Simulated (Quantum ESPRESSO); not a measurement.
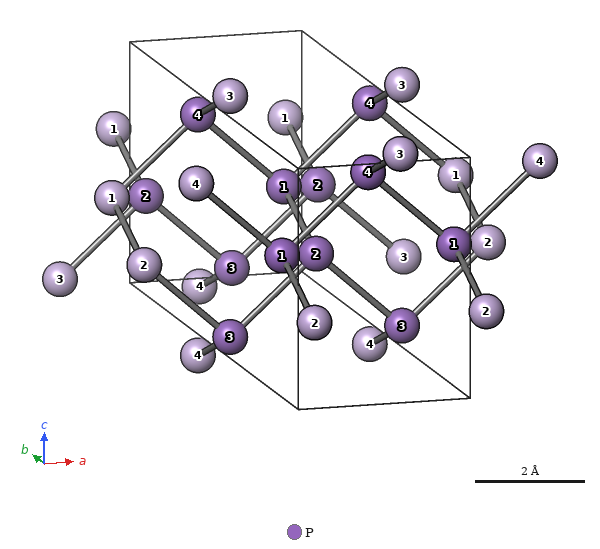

Fig. 1: The structure as given in the input (ball-and-stick view of the cell 2 times as large as that of the calculation, set on its symmetry axes, seen at an oblique angle; neighbours outside the cell are drawn fainter; atoms are numbered from 1 in the order of the input). An atom can appear more than once, as a periodic image. Near neighbours in the periodic cell (some may lie outside the picture): P has 3 P at 2.20 to 2.25 Å.

# Electronic-structure run, with input and output: P (part 1 of 3)

P (Cmce, 4 atoms in the cell), computed with Kohn-Sham DFT of a periodic cell, vdW-DF3-opt2, PseudoDojo 0.4.1 SR PBE standard, no spin polarisation (Quantum ESPRESSO 7.5).

The structure derives from a Materials Project entry.

Log
```
This program is part of the open-source Quantum ESPRESSO suite
     for quantum simulation of materials; please cite
         "P. Giannozzi et al., J. Phys.:Condens. Matter 21 395502 (2009);
         "P. Giannozzi et al., J. Phys.:Condens. Matter 29 465901 (2017);
         "P. Giannozzi et al., J. Chem. Phys. 152 154105 (2020);
          URL
     in publications or presentations arising from this work. More details at

     IMPORTANT: XC functional enforced from input :
     Exchange-correlation= VDW-DF3-OPT2
                           (   1   4  46   0   4   0   0)
     Any further DFT definition will be discarded
     Please, verify this is what you really want

     Message from routine setup:
     using ibrav=0 with symmetry is DISCOURAGED, use correct ibrav instead

     G-vector sticks info
     --------------------
     sticks:   dense  smooth     PW     G-vecs:    dense   smooth      PW
     Sum         899     899    307                21763    21763    4263

     Using Slab Decomposition

     bravais-lattice index     =            0
     lattice parameter (alat)  =      10.7866  a.u.
     unit-cell volume          =     552.2208 (a.u.)^3
     number of atoms/cell      =            4
     number of atomic types    =            1
     number of electrons       =        20.00
     number of Kohn-Sham states=           16
     kinetic-energy cutoff     =      44.0000  Ry
     charge density cutoff     =     176.0000  Ry
     scf convergence threshold =      8.0E-10
     mixing beta               =       0.5000
     number of iterations used =            8  plain     mixing
     Exchange-correlation= VDW-DF3-OPT2
                           (   1   4  46   0   4   0   0)

     celldm(1)=  10.786628  celldm(2)=   0.000000  celldm(3)=   0.000000
     celldm(4)=   0.000000  celldm(5)=   0.000000  celldm(6)=   0.000000

     crystal axes: (cart. coord. in units of alat)
               a(1) = (   0.288671  -0.957428   0.000000 )
               a(2) = (   0.288671   0.957428   0.000000 )
               a(3) = (   0.000000   0.000000   0.796007 )

     reciprocal axes: (cart. coord. in units 2 pi/alat)
               b(1) = (  1.732078 -0.522232  0.000000 )
               b(2) = (  1.732078  0.522232 -0.000000 )
               b(3) = ( -0.000000  0.000000  1.256271 )

     PseudoPot. # 1 for P  read from file:
     P.upf
     Pseudo is Norm-conserving + core correction, Zval =  5.0
     Generated using ONCVPSP code by D. R. Hamann
     Using radial grid of 1298 points,  6 beta functions with:
                l(1) =   0
                l(2) =   0
                l(3) =   1
                l(4) =   1
                l(5) =   2
                l(6) =   2

     atomic species   valence    mass     pseudopotential
     P                 5.00    30.97380     P ( 1.00)

      8 Sym. Ops., with inversion, found ( 4 have fractional translation)

   Cartesian axes

     site n.     atom                  positions (alat units)
         1        P      tau(   1) = (   0.2886707  -0.7738763   0.4687007  )
         2        P      tau(   2) = (   0.2886707   0.7738763   0.3273058  )
         3        P      tau(   3) = (   0.2886707  -0.1835522   0.0706975  )
         4        P      tau(   4) = (   0.2886707   0.1835522   0.7253091  )

     number of k points=    84  Fermi-Dirac smearing, width (Ry)=  0.0037
                       cart. coord. in units 2pi/alat
        k(    1) = (   0.0000000   0.0000000   0.0000000), wk =   0.0052083
        k(    2) = (   0.0000000   0.0000000   0.2093785), wk =   0.0104167
        k(    3) = (   0.0000000   0.0000000   0.4187570), wk =   0.0104167
        k(    4) = (   0.0000000   0.0000000  -0.6281355), wk =   0.0052083
        k(    5) = (   0.2165097   0.0652790   0.0000000), wk =   0.0208333
        k(    6) = (   0.2165097   0.0652790   0.2093785), wk =   0.0416667
        k(    7) = (   0.2165097   0.0652790   0.4187570), wk =   0.0416667
        k(    8) = (   0.2165097   0.0652790  -0.6281355), wk =   0.0208333
        k(    9) = (   0.4330194   0.1305581   0.0000000), wk =   0.0208333
        k(   10) = (   0.4330194   0.1305581   0.2093785), wk =   0.0416667
        k(   11) = (   0.4330194   0.1305581   0.4187570), wk =   0.0416667
        k(   12) = (   0.4330194   0.1305581  -0.6281355), wk =   0.0208333
        k(   13) = (   0.6495291   0.1958371   0.0000000), wk =   0.0208333
        k(   14) = (   0.6495291   0.1958371   0.2093785), wk =   0.0416667
        k(   15) = (   0.6495291   0.1958371   0.4187570), wk =   0.0416667
        k(   16) = (   0.6495291   0.1958371  -0.6281355), wk =   0.0208333
        k(   17) = (  -0.8660388  -0.2611161   0.0000000), wk =   0.0104167
        k(   18) = (  -0.8660388  -0.2611161   0.2093785), wk =   0.0208333
        k(   19) = (  -0.8660388  -0.2611161   0.4187570), wk =   0.0208333
        k(   20) = (  -0.8660388  -0.2611161  -0.6281355), wk =   0.0104167
        k(   21) = (   0.4330194   0.0000000   0.0000000), wk =   0.0104167
        k(   22) = (   0.4330194   0.0000000   0.2093785), wk =   0.0208333
        k(   23) = (   0.4330194   0.0000000   0.4187570), wk =   0.0208333
        k(   24) = (   0.4330194   0.0000000  -0.6281355), wk =   0.0104167
        k(   25) = (   0.6495291   0.0652790   0.0000000), wk =   0.0208333
        k(   26) = (   0.6495291   0.0652790   0.2093785), wk =   0.0416667
        k(   27) = (   0.6495291   0.0652790   0.4187570), wk =   0.0416667
        k(   28) = (   0.6495291   0.0652790  -0.6281355), wk =   0.0208333
        k(   29) = (   0.8660388   0.1305581   0.0000000), wk =   0.0208333
        k(   30) = (   0.8660388   0.1305581   0.2093785), wk =   0.0416667
        k(   31) = (   0.8660388   0.1305581   0.4187570), wk =   0.0416667
        k(   32) = (   0.8660388   0.1305581  -0.6281355), wk =   0.0208333
        k(   33) = (  -0.6495291  -0.3263951   0.0000000), wk =   0.0208333
        k(   34) = (  -0.6495291  -0.3263951   0.2093785), wk =   0.0416667
        k(   35) = (  -0.6495291  -0.3263951   0.4187570), wk =   0.0416667
        k(   36) = (  -0.6495291  -0.3263951  -0.6281355), wk =   0.0208333
        k(   37) = (  -0.4330194  -0.2611161   0.0000000), wk =   0.0208333
        k(   38) = (  -0.4330194  -0.2611161   0.2093785), wk =   0.0416667
        k(   39) = (  -0.4330194  -0.2611161   0.4187570), wk =   0.0416667
        k(   40) = (  -0.4330194  -0.2611161  -0.6281355), wk =   0.0208333
        k(   41) = (  -0.2165097  -0.1958371   0.0000000), wk =   0.0208333
        k(   42) = (  -0.2165097  -0.1958371   0.2093785), wk =   0.0416667
        k(   43) = (  -0.2165097  -0.1958371   0.4187570), wk =   0.0416667
        k(   44) = (  -0.2165097  -0.1958371  -0.6281355), wk =   0.0208333
        k(   45) = (   0.0000000  -0.1305581   0.0000000), wk =   0.0104167
        k(   46) = (   0.0000000  -0.1305581   0.2093785), wk =   0.0208333
        k(   47) = (   0.0000000  -0.1305581   0.4187570), wk =   0.0208333
        k(   48) = (   0.0000000  -0.1305581  -0.6281355), wk =   0.0104167
        k(   49) = (   0.8660388   0.0000000   0.0000000), wk =   0.0104167
        k(   50) = (   0.8660388   0.0000000   0.2093785), wk =   0.0208333
        k(   51) = (   0.8660388   0.0000000   0.4187570), wk =   0.0208333
        k(   52) = (   0.8660388   0.0000000  -0.6281355), wk =   0.0104167
        k(   53) = (   1.0825485   0.0652790   0.0000000), wk =   0.0208333
        k(   54) = (   1.0825485   0.0652790   0.2093785), wk =   0.0416667
        k(   55) = (   1.0825485   0.0652790   0.4187570), wk =   0.0416667
        k(   56) = (   1.0825485   0.0652790  -0.6281355), wk =   0.0208333
        k(   57) = (  -0.4330194  -0.3916742   0.0000000), wk =   0.0208333
        k(   58) = (  -0.4330194  -0.3916742   0.2093785), wk =   0.0416667
        k(   59) = (  -0.4330194  -0.3916742   0.4187570), wk =   0.0416667
        k(   60) = (  -0.4330194  -0.3916742  -0.6281355), wk =   0.0208333
        k(   61) = (  -0.2165097  -0.3263951   0.0000000), wk =   0.0208333
        k(   62) = (  -0.2165097  -0.3263951   0.2093785), wk =   0.0416667
        k(   63) = (  -0.2165097  -0.3263951   0.4187570), wk =   0.0416667
        k(   64) = (  -0.2165097  -0.3263951  -0.6281355), wk =   0.0208333
        k(   65) = (   0.0000000  -0.2611161   0.0000000), wk =   0.0104167
        k(   66) = (   0.0000000  -0.2611161   0.2093785), wk =   0.0208333
        k(   67) = (   0.0000000  -0.2611161   0.4187570), wk =   0.0208333
        k(   68) = (   0.0000000  -0.2611161  -0.6281355), wk =   0.0104167
        k(   69) = (   1.2990582   0.0000000   0.0000000), wk =   0.0104167
        k(   70) = (   1.2990582   0.0000000   0.2093785), wk =   0.0208333
        k(   71) = (   1.2990582   0.0000000   0.4187570), wk =   0.0208333
        k(   72) = (   1.2990582   0.0000000  -0.6281355), wk =   0.0104167
        k(   73) = (  -0.2165097  -0.4569532   0.0000000), wk =   0.0208333
        k(   74) = (  -0.2165097  -0.4569532   0.2093785), wk =   0.0416667
        k(   75) = (  -0.2165097  -0.4569532   0.4187570), wk =   0.0416667
        k(   76) = (  -0.2165097  -0.4569532  -0.6281355), wk =   0.0208333
        k(   77) = (   0.0000000  -0.3916742   0.0000000), wk =   0.0104167
        k(   78) = (   0.0000000  -0.3916742   0.2093785), wk =   0.0208333
        k(   79) = (   0.0000000  -0.3916742   0.4187570), wk =   0.0208333
        k(   80) = (   0.0000000  -0.3916742  -0.6281355), wk =   0.0104167
        k(   81) = (  -1.7320775   0.0000000   0.0000000), wk =   0.0052083
        k(   82) = (  -1.7320775   0.0000000   0.2093785), wk =   0.0104167
        k(   83) = (  -1.7320775   0.0000000   0.4187570), wk =   0.0104167
        k(   84) = (  -1.7320775   0.0000000  -0.6281355), wk =   0.0052083

     Dense  grid:    21763 G-vectors     FFT dimensions: (  48,  48,  40)

     Initial potential from superposition of free atoms

     starting charge      19.9994, renormalised to      20.0000

     %%%%%%%%%%%%%%%%%%%%%%%%%%%%%%%%%%%%%%%%%%%%%%%%%%%%%%%%%%%%%%%%%%%%%%%%
     %                                                                      %
     % You are using vdW-DF, which was implemented by the Thonhauser group. %
     % Please cite the following two papers that made this development      %
     % possible and the two reviews that describe the various versions:     %
     %                                                                      %
     %   T. Thonhauser et al., PRL 115, 136402 (2015).                      %
     %   T. Thonhauser et al., PRB 76, 125112 (2007).                       %
     %   K. Berland et al., Rep. Prog. Phys. 78, 066501 (2015).             %
     %   D.C. Langreth et al., J. Phys.: Condens. Matter 21, 084203 (2009). %
     %                                                                      %
     % If you are calculating stress with vdW-DF, please also cite:         %
     %                                                                      %
     %   R. Sabatini et al., J. Phys.: Condens. Matter 24, 424209 (2012).   %
     %                                                                      %
     %%%%%%%%%%%%%%%%%%%%%%%%%%%%%%%%%%%%%%%%%%%%%%%%%%%%%%%%%%%%%%%%%%%%%%%%

     %%%%%%%%%%%%%%%%%%%%%%%%%%%%%%%%%%%%%%%%%%%%%%%%%%%%%%%%%%%%%%%%%%%%%%%%
     %                                                                      %
     %  vdW-DF NEWS:                                                        %
     %                                                                      %
     %  * vdW-DF3 is now available. DOI: 10.1021/acs.jctc.0c00471           %
     %    use with input_dft = 'vdW-DF3-opt1' or 'vdW-DF3-opt2'             %
     %                                                                      %
     %  * Unscreened and range-separated hybrid vdW-DF-cx functionals       %
     %    DOI: 10.1063/1.4986522 and 10.1088/1361-648X/ac2ad2               %
     %    use with input_dft = 'vdW-DF-cx0'    and 'vdW-DF-ahcx'            %
     %  * Unscreened and range-separated hybrid vdW-DF2-b86r functionals    %
     %    DOI: 10.1063/1.4986522 and DOI: 10.1103/PhysRevX.12.041003        %
     %    use with input_dft = 'vdW-DF2-br0' and 'vdW-DF2-ahbr'             %
     %                                                                      %
     %%%%%%%%%%%%%%%%%%%%%%%%%%%%%%%%%%%%%%%%%%%%%%%%%%%%%%%%%%%%%%%%%%%%%%%%

     Starting wfcs are   16 randomized atomic wfcs

     Self-consistent Calculation

     iteration #  1     ecut=    44.00 Ry     beta= 0.50
     Davidson diagonalization with overlap
     ethr =  1.00E-02,  avg # of iterations =  4.2

     Threshold (ethr) on eigenvalues was too large:
     Diagonalizing with lowered threshold

     Davidson diagonalization with overlap
     ethr =  2.75E-04,  avg # of iterations =  5.0

     total energy              =     -55.46566247 Ry
     estimated scf accuracy    <       0.05858007 Ry

     iteration #  2     ecut=    44.00 Ry     beta= 0.50
     Davidson diagonalization with overlap
     ethr =  2.93E-04,  avg # of iterations =  1.0

     total energy              =     -55.46623455 Ry
     estimated scf accuracy    <       0.01146351 Ry

     iteration #  3     ecut=    44.00 Ry     beta= 0.50
     Davidson diagonalization with overlap
     ethr =  5.73E-05,  avg # of iterations =  2.4

     total energy              =     -55.46672725 Ry
     estimated scf accuracy    <       0.00024801 Ry

     iteration #  4     ecut=    44.00 Ry     beta= 0.50
     Davidson diagonalization with overlap
     c_bands:  1 eigenvalues not converged
     ethr =  1.24E-06,  avg # of iterations =  7.2

     total energy              =     -55.46680609 Ry
     estimated scf accuracy    <       0.00003412 Ry

     iteration #  5     ecut=    44.00 Ry     beta= 0.50
     Davidson diagonalization with overlap
     ethr =  1.71E-07,  avg # of iterations =  2.0

     total energy              =     -55.46681159 Ry
     estimated scf accuracy    <       0.00000214 Ry

     iteration #  6     ecut=    44.00 Ry     beta= 0.50
     Davidson diagonalization with overlap
     ethr =  1.07E-08,  avg # of iterations =  2.4

     total energy              =     -55.46681211 Ry
     estimated scf accuracy    <       0.00000018 Ry

     iteration #  7     ecut=    44.00 Ry     beta= 0.50
     Davidson diagonalization with overlap
     ethr =  9.16E-10,  avg # of iterations =  2.4

     total energy              =     -55.46681214 Ry
     estimated scf accuracy    <       0.00000002 Ry

     iteration #  8     ecut=    44.00 Ry     beta= 0.50
     Davidson diagonalization with overlap
     ethr =  7.78E-11,  avg # of iterations =  3.2

     total energy              =     -55.46681215 Ry
     estimated scf accuracy    <          5.3E-09 Ry

     iteration #  9     ecut=    44.00 Ry     beta= 0.50
     Davidson diagonalization with overlap
     ethr =  2.67E-11,  avg # of iterations =  2.1

     End of self-consistent calculation

          k = 0.0000 0.0000 0.0000 (  2733 PWs)   bands (ev):

    -9.0339  -6.2782  -3.0098   0.0173   1.8650   1.8961   2.7126   3.9666
     4.1996   5.5719   7.3572   7.8188   8.6987   9.6210  12.1780  13.0153

          k = 0.0000 0.0000 0.2094 (  2728 PWs)   bands (ev):

    -8.8919  -6.5110  -2.9858  -0.2536   1.5200   2.4476   2.8158   4.1230
     4.6872   4.7917   7.8514   8.4412   8.4712   9.4742  11.4738  12.2181

          k = 0.0000 0.0000 0.4188 (  2730 PWs)   bands (ev):

    -8.4800  -7.1186  -2.7100  -1.1219   1.6661   3.1028   3.4145   3.7536
     3.8795   5.7263   8.0401   8.1923   9.3703   9.9208  10.4352  11.8170

          k = 0.0000 0.0000-0.6281 (  2758 PWs)   bands (ev):

    -7.8495  -7.8495  -2.0542  -2.0542   2.3752   2.3752   3.4993   3.4993
     5.1343   5.1343   8.2270   8.2270   9.6791   9.6791  11.3605  11.3605

          k = 0.2165 0.0653 0.0000 (  2736 PWs)   bands (ev):

    -8.8419  -6.0960  -3.0956   0.1869   1.4763   1.8089   2.0423   3.4869
     4.0591   5.6770   7.5532   8.7470   9.2157  10.0270  11.1788  11.4545

          k = 0.2165 0.0653 0.2094 (  2737 PWs)   bands (ev):

    -8.7010  -6.3323  -3.0293  -0.1627   1.4286   1.6395   2.8346   3.1502
     4.7513   4.8432   8.3860   8.7480   9.2782   9.9129  10.4370  11.8261

          k = 0.2165 0.0653 0.4188 (  2724 PWs)   bands (ev):

    -8.2924  -6.9410  -2.6961  -1.0783   1.7400   1.8701   2.7406   3.6052
     4.1343   5.3274   9.0089   9.1695   9.4829   9.7902  10.1496  11.8154

          k = 0.2165 0.0653-0.6281 (  2728 PWs)   bands (ev):

    -7.6672  -7.6672  -2.0153  -2.0153   2.2321   2.2321   2.5781   2.5781
     5.1411   5.1411   8.8720   8.8720  10.0139  10.0139  11.1833  11.1833

          k = 0.4330 0.1306 0.0000 (  2728 PWs)   bands (ev):

    -8.2723  -5.5499  -3.6018  -0.0156   0.6570   0.7872   2.4429   3.2345
     4.1955   5.6023   7.3759   8.2497   9.2851   9.5705  10.7024  11.7796

          k = 0.4330 0.1306 0.2094 (  2726 PWs)   bands (ev):

    -8.1355  -5.8108  -3.4042  -0.4498   0.5251   0.9582   2.6810   3.1620
     4.3163   5.0868   7.8541   8.5655   8.9368   9.9794  11.5599  11.9045

          k = 0.4330 0.1306 0.4188 (  2731 PWs)   bands (ev):

    -7.7397  -6.4284  -2.8868  -1.2640   0.4433   1.0993   2.4322   3.7062
     4.2948   4.4630   8.2566   9.1143   9.7048  10.8848  11.4793  12.3601

          k = 0.4330 0.1306-0.6281 (  2716 PWs)   bands (ev):

    -7.1350  -7.1350  -2.1398  -2.1398   0.7341   0.7341   2.9680   2.9680
     4.4443   4.4443   9.0604   9.0604  10.4565  10.4565  12.0450  12.0450

          k = 0.6495 0.1958 0.0000 (  2719 PWs)   bands (ev):

    -7.3487  -4.7547  -4.6424  -1.8032   0.7334   1.2125   2.9531   3.4588
     4.0337   4.9509   7.1792   7.9240   8.1611   9.1821   9.4959  10.8862

          k = 0.6495 0.1958 0.2094 (  2715 PWs)   bands (ev):

    -7.2233  -5.1789  -4.2156  -1.9502   0.4432   1.2298   2.8365   3.2011
     3.9672   5.0572   7.6943   7.9943   8.5271   9.0456  10.6949  10.7845

          k = 0.6495 0.1958 0.4188 (  2718 PWs)   bands (ev):

    -6.8649  -5.7310  -3.6562  -2.3875   0.2493   1.0309   2.2231   2.9951
     4.0722   5.0195   8.1355   8.7897   9.4247   9.8643  10.9473  12.2958

          k = 0.6495 0.1958-0.6281 (  2702 PWs)   bands (ev):

    -6.3322  -6.3322  -3.0131  -3.0131   0.5140   0.5140   2.4373   2.4373
     4.5279   4.5279   9.1355   9.1355   9.6927   9.6927  12.4481  12.4481

          k =-0.8660-0.2611 0.0000 (  2716 PWs)   bands (ev):

    -6.1277  -6.1277  -3.3833  -3.3833   1.2004   1.2004   3.4101   3.4101
     4.1587   4.1587   7.4299   7.4299   8.2262   8.2262  10.0934  10.0934

          k =-0.8660-0.2611 0.2094 (  2716 PWs)   bands (ev):

    -6.0458  -6.0458  -3.4541  -3.4541   1.0392   1.0392   2.8718   2.8718
     4.5663   4.5663   7.5085   7.5085   9.1071   9.1071   9.9429   9.9429

          k =-0.8660-0.2611 0.4188 (  2718 PWs)   bands (ev):

    -5.8562  -5.8562  -3.6415  -3.6415   0.9363   0.9363   2.0487   2.0487
     4.8753   4.8753   8.3956   8.3956   9.2937   9.2937  11.1424  11.1424

          k =-0.8660-0.2611-0.6281 (  2700 PWs)   bands (ev):

    -5.7426  -5.7426  -3.7640  -3.7640   1.1227   1.1227   1.4884   1.4884
     4.9834   4.9834   8.4237   8.4237  10.2078  10.2078  11.6824  11.6824

          k = 0.4330 0.0000 0.0000 (  2727 PWs)   bands (ev):

    -8.2898  -5.5040  -3.6007  -0.0319   0.5939   0.7829   2.4981   3.3233
     4.0986   5.5324   7.5375   8.0695   9.1820   9.4900  10.6337  11.9129

          k = 0.4330 0.0000 0.2094 (  2729 PWs)   bands (ev):
```

Run time: the vdW-DF3-opt2 band structure behind this (4 atoms in its input) needed 3.7 min of wall time on one thread of Intel Xeon Platinum 8581C (Emerald Rapids). The host was shared, so the time is rough.
